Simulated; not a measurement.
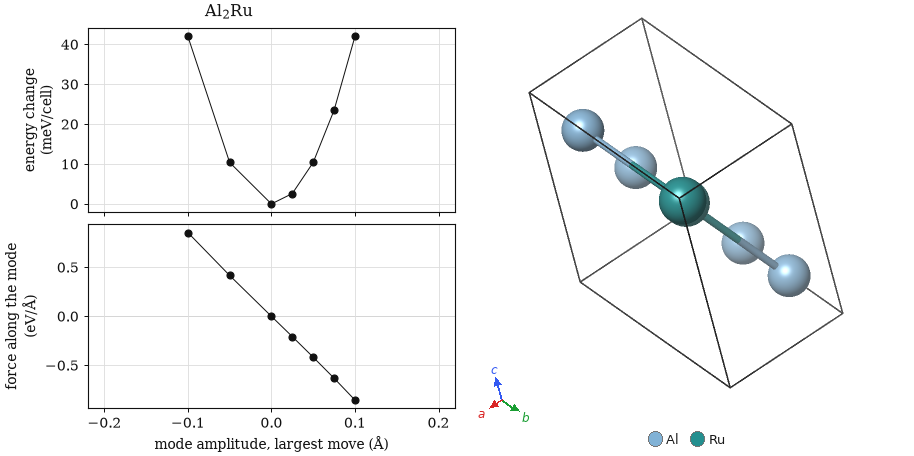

The picture above shows the energy change and force along the mode against mode amplitude for Al₂Ru, space group Fddd (No. 70). The cell is drawn beside the plot.

Starting cell:
```xyz
6
Lattice="0.0000 3.9876 4.3851 2.3506 0.0000 4.3851 2.3506 3.9876 0.0000" Properties=species:S:1:pos:R:3 pbc="T T T"
Al    1.1753    0.6296    2.1925
Al    1.1753    3.3580    2.1925
Al    2.3506    1.3642    4.3851
Al    2.3506    6.6111    4.3851
Ru    3.5259    5.9815    6.5776
Ru    2.3506    3.9876    4.3851
```

Displacement pattern for amplitude 1 (x, y, z for each atom, in the order of the cell):
```tsv
atom	x	y	z
Al1	0.58	0.00	0.81
Al2	0.58	0.00	-0.81
Al3	0.58	0.00	0.81
Al4	0.58	0.00	-0.81
Ru5	-0.31	0.00	0.00
Ru6	-0.31	0.00	0.00
```

How it was computed, with an electronic-structure code: a normal mode of the cell frozen into a crystal at growing amplitude, by plane-wave density functional theory with PAW datasets, free energies less that of the undisturbed cell; scalar-relativistic. Level: PBEsol, no spin polarisation.

| setting | value |
| --- | --- |
| wave cutoff | 420 eV |
| k mesh | 10×10×10 |
| occupations | Gaussian |
| smearing width | 0.03 eV |
| k shift | (0, 0, 0) (mesh steps) |
| start | relaxed |

The points at mode amplitude −0.15, −0.05, 0.1 and 0.2 follow from computed ones by symmetry.

The points at mode amplitude −0.200 Å, −0.150 Å, 0.125 Å, 0.150 Å, 0.175 Å and 0.200 Å are left out of the plot. What values does the calculation give there?

| mode amplitude, largest move (Å) | energy change (meV/cell) | force along the mode (eV/Å) |
| --- | --- | --- |
| −0.200 | 176.2 | 1.87 |
| −0.150 | 96.5 | 1.33 |
| 0.125 | 66.3 | −1.09 |
| 0.150 | 96.5 | −1.33 |
| 0.175 | 133.0 | −1.59 |
| 0.200 | 176.2 | −1.87 |

Run times: 9 of the runs behind this (PBEsol single point; inputs of 6 atoms) needed 8.1 to 17 s of wall time each (median 8.5 s), on 1 to 2 threads of Arm Neoverse V2 or Intel Xeon 6975P-C (Granite Rapids). Launch command of the longest: `dft run input.yaml --threads 1 --pin off --max-ram 2560MiB --backend cpu --events-out ev --progress --plain --runs-dir out`. The hosts were shared, and the program was a development build.
